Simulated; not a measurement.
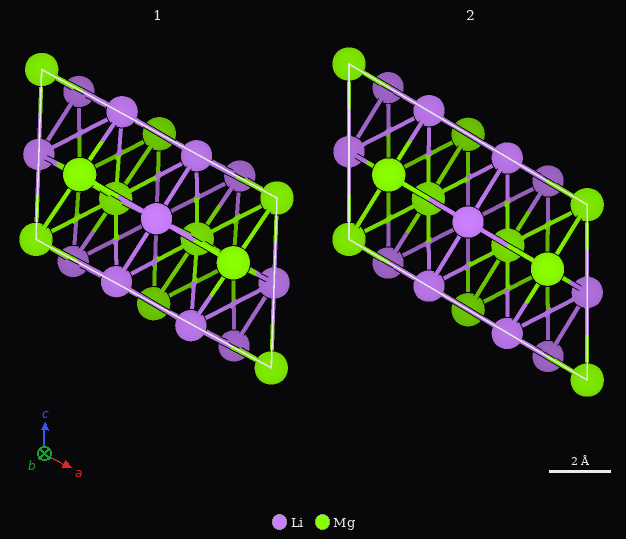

Two geometries of solid LiMg (set up in C2), drawn at one scale. One is the start of a relaxation, the other its converged end. A ball-and-stick model of the conventional cell (2 times the calculation's cell), seen along the b axis. Lengths and directions refer to the drawn axes.

Level of theory: DFT r2SCAN, scalar-relativistic, plane waves, PAW. (plane-wave cutoff 500 eV; k-point mesh 8 × 8 × 6; occupations gaussian; smearing width 0.1 eV; no spin polarisation; cell and atoms relaxed; force threshold 0.02 eV/Å; at most 70 steps)

### Which of the two is the end point?

Structure 1 is the relaxed one. The largest moves relative to the cell, 0.13 Å, are those of Mg atoms. By element the largest moves are Mg 0.13 Å, Li 0.11 Å. The drawn cell changes as follows: a 9.200 → 8.915 Å (−3.1 %), b 5.414 → 5.582 Å (+3.1 %), c 5.832 → 5.653 Å (−3.1 %), β 120.6° → 116.7°; the volume changes by +0.5 %. Among the contacts that change: Li–Li 3.138 → 3.327 Å, Li–Li 3.040 → 2.874 Å, Li–Mg 3.099 → 3.261 Å, Li–Mg 3.069 → 2.946 Å. The space group stays C2 (No. 5). Over 7 accepted moves (9 points after the start) the energy falls by 3.1 meV per atom. Largest force component: 0.029 eV/Å at the start, 0.0057 eV/Å at the end. The pressure goes from 0.30 to −0.01 GPa. The line search rejected the trial step at point 7 of the run, counted from 0. The SCF was repeated once at an unchanged geometry on a basis and grid sized afresh for the cell, which shifted the energy by less than 0.05 meV per atom at most.

Time and hardware: the r2SCAN cell relaxation behind this (6 atoms in its input) needed 5.7 min of wall time on 2 threads of Arm Neoverse V1, with a peak memory of 0.85 GiB. Command: `dft run input.yaml --threads 2 --pin off --max-ram 5120MiB --backend cpu --events-out ev --progress --plain --runs-dir out`. The host was shared, so the time is rough. The program was a development build.
